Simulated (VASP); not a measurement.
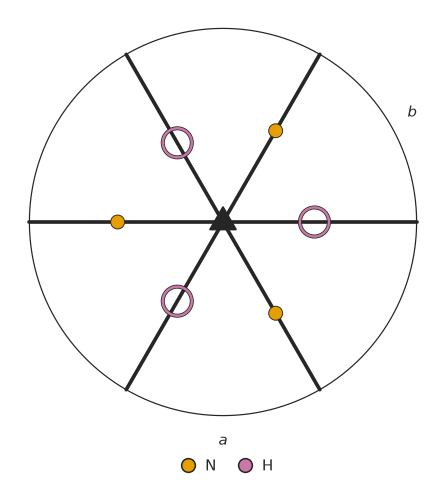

For Ba2HN, an entry of the Crystallography Open Database, as set up for an electronic-structure calculation: directions from one barium atom at (0, 0, 0.760) to its bonded neighbours, in stereographic projection down c (filled: above the plane of the page or in it, open: below). Symmetry computed with spglib at a tolerance of 0.002 Å; standard conventional cell.

Neighbours are counted up to 3.49 Å for N, 3.12 Å for H. The symmetry elements of the site are drawn in: heavy lines are mirror planes (a heavy rim: a mirror in the plane of the page); lens, triangle, square and hexagon are 2-, 3-, 4- and 6-fold axes, a lens in an open square is −4, a triangle in an open hexagon −6; thin dashed diameters join the ends of axes that lie in the page; a small open circle marks inversion.

```yaml
crystal:
  lattice:
    - [4.02600, 0.00000, 0.00000]
    - [-2.01300, 3.48662, 0.00000]
    - [0.00000, 0.00000, 20.49300]
  atoms:
    - { symbol: Ba, position: [0.00000, 0.00000, 0.75996] }
    - { symbol: Ba, position: [0.33333, 0.66667, 0.90671] }
    - { symbol: N, position: [0.66667, 0.33333, 0.83333] }
    - { symbol: H, position: [0.00000, 0.00000, 0.00000] }
    - { symbol: Ba, position: [0.66667, 0.33333, 0.09329] }
    - { symbol: Ba, position: [0.00000, 0.00000, 0.24004] }
    - { symbol: N, position: [0.33333, 0.66667, 0.16667] }
    - { symbol: H, position: [0.66667, 0.33333, 0.33333] }
    - { symbol: Ba, position: [0.33333, 0.66667, 0.42663] }
    - { symbol: Ba, position: [0.66667, 0.33333, 0.57337] }
    - { symbol: N, position: [0.00000, 0.00000, 0.50000] }
    - { symbol: H, position: [0.33333, 0.66667, 0.66667] }
```

Question: How many neighbours are there, and at what angles?

Answer: 6: 3 N at 2.77 Å, 3 H at 3.01 Å. Angles between bonds: 84° (3×), 91° (6×), 93° (3×), 173° (3×).

Question: What is the site's symmetry in the crystal?

Answer: Point group 3m (C3v), order 6: one threefold axis, three mirror planes. In R-3m, No. 166, hexagonal axes this is Wyckoff position 6c.

Timing: the PBE single point behind this (4 atoms in its input) took 11 min on one MPI rank of AMD EPYC 7R43 (Zen 3). The command was `mpirun -np 1 vasp_std > vasp.out`. The host was shared with other jobs.
